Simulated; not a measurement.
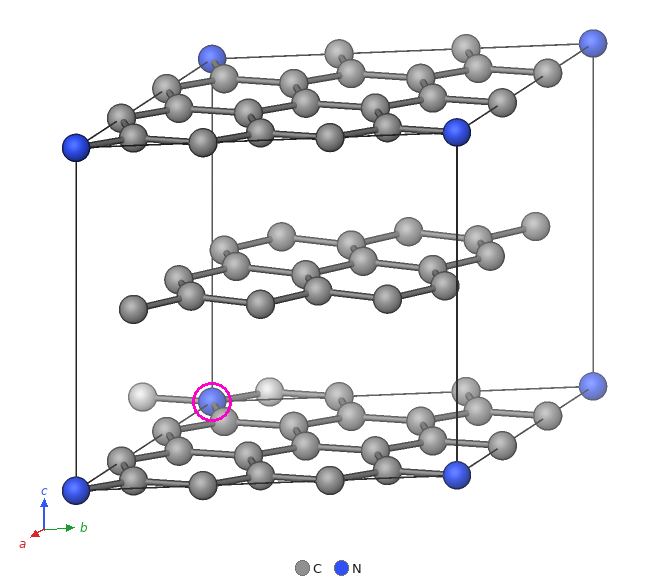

This ball-and-stick model is shown slightly off an axis. The lines enclose the simulation cell; boundary atoms appear with their images. The neighbours of the ringed atom that lie outside the box are added in fainter colours.

Pairs joined by sticks: C–C up to 1.76 Å, C–N up to 1.71 Å (cut-off distances).

The composition is C$_{35}$N.

**Is the bonded network molecular, chain-like, layered or three-dimensional?**

The contacts within bonding distance build C and C17N layers parallel to (001).

**Look at the ringed atom: what is it and what does it bond to?**

It is the only nitrogen atom in the cell, bonded to three C in a trigonal planar arrangement.

Origin of the cell: a structure as deposited in the Crystallography Open Database, repeated into a supercell with a point defect put in. Earlier steps of the study may have refined or changed the cell and positions. It went into a calculation with the program.

Timing: the run behind this (36 atoms in its input) took 36 s of wall time on one thread of Arm Neoverse V2. Launch command: `dft run input.yaml --threads 1 --pin off --max-ram 2560MiB --backend cpu --events-out ev --progress --plain --runs-dir out`. The host was shared with other jobs. The program was a development build.
